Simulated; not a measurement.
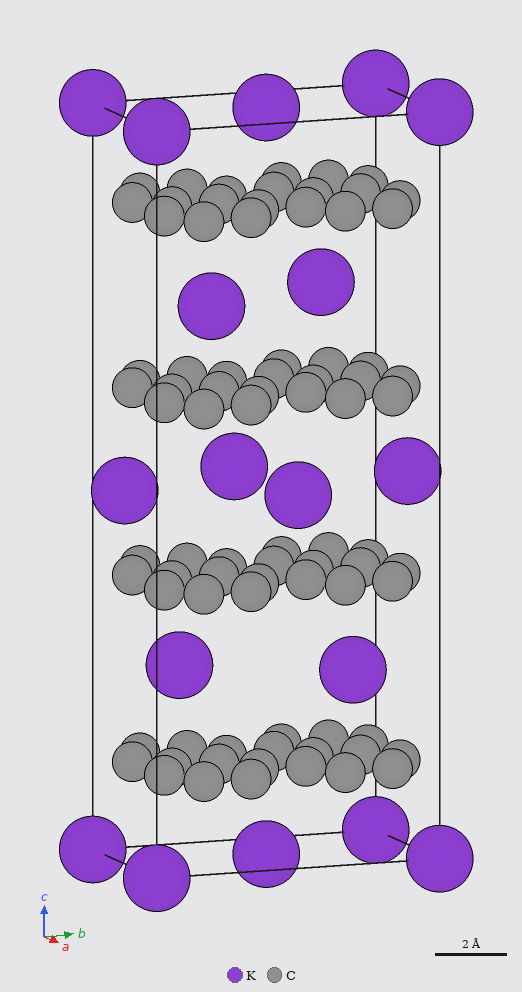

An orthographic spheres-only view of the structure, slightly off an axis. The edges of the conventional unit cell are marked.

The structure is one of KC$_{8}$. It belongs to space group Fddd (No. 70) and has a face-centred orthorhombic lattice. The cell has 72 atoms, namely 8 K, 64 C. K is coordinated by twelve C at about 3.0 Å. C takes two kinds of site: 32h with three C and two K (about 1.4 Å to C, 3.0 Å to K); 32h with three C and one K (about 1.4 Å to C, 3.1 Å to K).

The structure comes from a structure listed in the Materials Project. The structure drawn was relaxed with DFT PBE, scalar-relativistic, plane waves, PAW.
